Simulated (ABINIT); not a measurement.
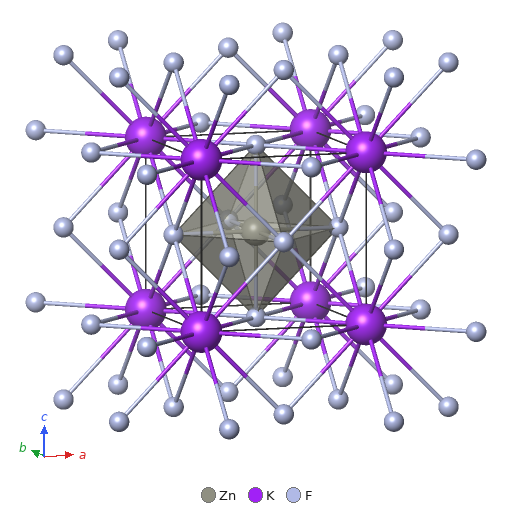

System: KZnF₃, space group Pm-3m (No. 221). The picture shows the cell.

Structure:
```xyz
5
Lattice="4.0500 0.0000 0.0000 0.0000 4.0500 0.0000 0.0000 0.0000 4.0500" Properties=species:S:1:pos:R:3 pbc="T T T"
Zn    2.0250    2.0250    2.0250
K     0.0000    0.0000    0.0000
F     2.0250    0.0000    2.0250
F     0.0000    2.0250    2.0250
F     2.0250    2.0250    0.0000
```

How it was computed, with ABINIT 10.8.3: Born effective charges by linear response at the zone centre, in units of the proton charge, Cartesian axes of the given cell; plane-wave DFT, no spin polarisation. Level: PBE.

k mesh 4×4×4; occupations fixed; potentials PseudoDojo NC SR PBE v0.5 standard; wave cutoff 1034 eV; program settings cutoff over hint 0.9.

What does the calculation give for the mean Born effective charge of each atom? The cases: Zn; K; F 1; F 2; F 3.

The largest in size is that of Zn, 2.33 e, and the charges add up to 0.00 e. F 1, F 2 and F 3 are equally anisotropic; for F 1: its diagonal components run from −1.73 to −0.90 e. The Born charge xx, in e, is 2.326 for Zn, 1.197 for K, −0.896 for F 1, −1.731 for F 2 and −0.896 for F 3. The Born charge zz, in e, is 2.326 for Zn, 1.197 for K, −0.896 for F 1, −0.896 for F 2 and −1.731 for F 3.

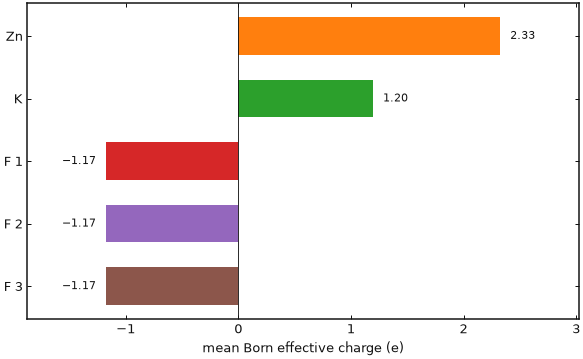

Caveats: cell stressed by over 3 GPa; shifted mesh, misses the zone centre.

The ABINIT run behind this (5 atoms in its input) took 8.4 min on one thread of Intel Xeon 6975P-C (Granite Rapids). The host was shared with other jobs, which can slow a run.
